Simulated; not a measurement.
System: Sb$_{2}$Se$_{3}$.

Input

```
crystal:
  lattice:
    - [12.0226055422, 0.0, 0.0]
    - [0.0, 3.9891681306, 0.0]
    - [0.0, 0.0, 11.5866093665]
  atoms:
    - { symbol: Sb, position: [0.1447683128, 0.75, 0.0386268024] }
    - { symbol: Sb, position: [0.8552316872, 0.25, 0.9613731976] }
    - { symbol: Sb, position: [0.3552316872, 0.25, 0.5386268024] }
    - { symbol: Sb, position: [0.6447683128, 0.75, 0.4613731976] }
    - { symbol: Sb, position: [0.0301011303, 0.25, 0.329151006] }
    - { symbol: Sb, position: [0.9698988697, 0.75, 0.670848994] }
    - { symbol: Sb, position: [0.4698988697, 0.75, 0.829151006] }
    - { symbol: Sb, position: [0.5301011303, 0.25, 0.170848994] }
    - { symbol: Se, position: [0.9471149291, 0.75, 0.1290006156] }
    - { symbol: Se, position: [0.0528850709, 0.25, 0.8709993844] }
    - { symbol: Se, position: [0.5528850709, 0.25, 0.6290006156] }
    - { symbol: Se, position: [0.4471149291, 0.75, 0.3709993844] }
    - { symbol: Se, position: [0.2103638172, 0.25, 0.1942314213] }
    - { symbol: Se, position: [0.7896361828, 0.75, 0.8057685787] }
    - { symbol: Se, position: [0.2896361828, 0.75, 0.6942314213] }
    - { symbol: Se, position: [0.7103638172, 0.25, 0.3057685787] }
    - { symbol: Se, position: [0.6278712464, 0.75, 0.0540609194] }
    - { symbol: Se, position: [0.3721287536, 0.25, 0.9459390806] }
    - { symbol: Se, position: [0.8721287536, 0.25, 0.5540609194] }
    - { symbol: Se, position: [0.1278712464, 0.75, 0.4459390806] }
kpoints:
  mp_grid: { grid: [2, 6, 2] }
  band_path:
    path:
      - [[0.0, 0.0, 0.0], [0.5, 0.0, 0.0], [0.5, 0.5, 0.0], [0.0, 0.5, 0.0], [0.0, 0.0, 0.0], [0.0, 0.0, 0.5], [0.5, 0.0, 0.5], [0.5, 0.5, 0.5], [0.0, 0.5, 0.5], [0.0, 0.0, 0.5]]
      - [[0.5, 0.0, 0.0], [0.5, 0.0, 0.5]]
      - [[0.0, 0.5, 0.0], [0.0, 0.5, 0.5]]
      - [[0.5, 0.5, 0.0], [0.5, 0.5, 0.5]]
    npoints: 10
hamiltonian:
  xc: pbe
scf:
  occupations: { method: fermi_dirac, width: 0.02 }
  n_extra_bands: 9
output:
  forces: true
  stress: true
  eigenvalues: true
  write_density: true
  write_potential: true
  elf: true
  volumetric_format: npy
```

Below, planes, directions and counts refer to the conventional cell (a = 12.02 Å, b = 3.99 Å, c = 11.59 Å, α = 90.00°, β = 90.00°, γ = 90.00°).

Space group Pnma; a cell that goes back to a database of computed crystals (as listed there, or changed since), not necessarily the ambient phase; started from the database structure prototype, which need not be the ambient phase; computed pressure about 2 GPa in this cell.

These are results of DFT, PBE, plane waves, PAW, not measurements.

Q: What will maps of the valence pseudo-density and electron localisation function show?

A: Sb–Se (2.60 Å): ρ is about 0.5 e/Å³ halfway; the ELF is about 0.65 at the midpoint.
Sb–Se (2.67 Å): ρ at the midpoint is about 0.44 e/Å³; the ELF is about 0.65 at the midpoint.

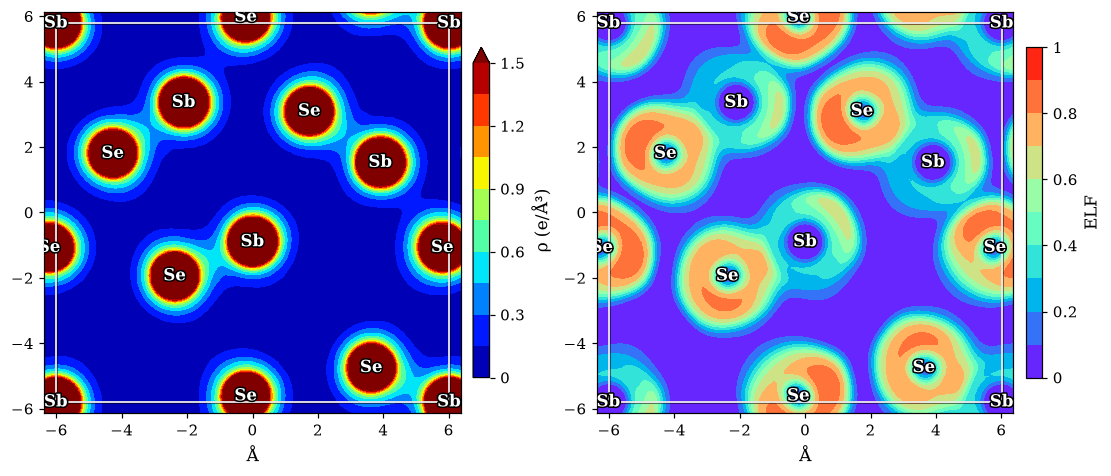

Computed valence pseudo-density and electron localisation function on the (010) plane of the conventional cell, in this order. 

In a PAW calculation such maps are meaningful between the atoms, not at the nuclei.

The PBE band structure behind this (20 atoms in its input) took 27 s (wall time) on one NVIDIA H100 GPU, with 4 threads of AMD EPYC 7R13 (Zen 3). The host was shared, and the program was a development build.
